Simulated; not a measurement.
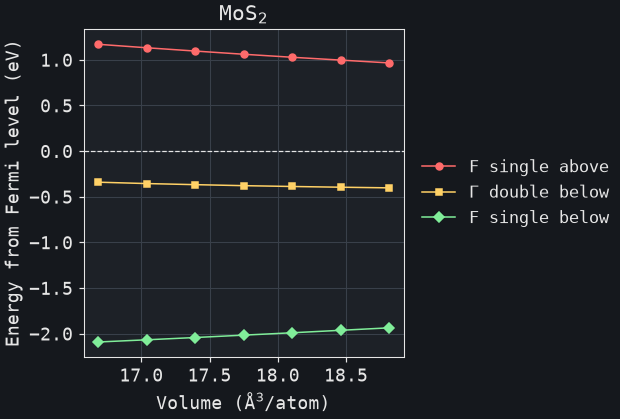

Levels at named k points against volume, from the Fermi level of each run. Each is named by its point, its degeneracy (spin aside) and its side of the Fermi level at the middle volume, where it is the nearest level on that side.

System: MoS$_{2}$, space group R-3m, 3 atoms in the primitive cell. The cell is scaled at fixed shape and fractional positions; at the middle volume, a = 3.171 Å, c = 18.345 Å (hexagonal axes). Computed with an electronic-structure code: r2SCAN, built-in PAW, no spin polarisation, no spin-orbit coupling, 10×10×10 k mesh, 500 eV cutoff, Fermi-Dirac smearing of 0.05 eV.

How does each level move against the Fermi level from 16.68 Å³/atom to 18.81 Å³/atom?

F single above goes from +1.17 to +0.96 eV, Γ double below goes from −0.34 to −0.40 eV and F single below goes from −2.09 to −1.94 eV.

```csv
volume,F single above (eV),Γ double below (eV),F single below (eV)
16.68 Å³/atom,1.17,−0.34,−2.09
17.04 Å³/atom,1.13,−0.36,−2.07
17.39 Å³/atom,1.09,−0.37,−2.04
17.75 Å³/atom,1.06,−0.38,−2.02
18.10 Å³/atom,1.03,−0.39,−1.99
18.46 Å³/atom,1.00,−0.40,−1.97
18.81 Å³/atom,0.96,−0.40,−1.94
```

The cell's inner coordinates are idealised or old. Spin-orbit coupling is left out, which matters for Mo. The PAW data sets were made with another functional. The usual form of MoS2 is the layered 2H or 3R polytype. The Fermi level is that of this mesh and smearing. The pressure runs from 19 to −2 GPa along the series.

Wall-clock times with 3 atoms in the input: r2SCAN single point (6 runs), 6.5 to 11 s each on 2 threads of Arm Neoverse V1; r2SCAN band structure, 19 s on 2 threads of Arm Neoverse N1. Launch command: `dft run input.yaml --threads 2 --pin off --max-ram 5632MiB --backend cpu --events-out ev --progress --plain --runs-dir out`. This isn't a like-for-like benchmark. The hosts were shared with other jobs. The program was a development build.
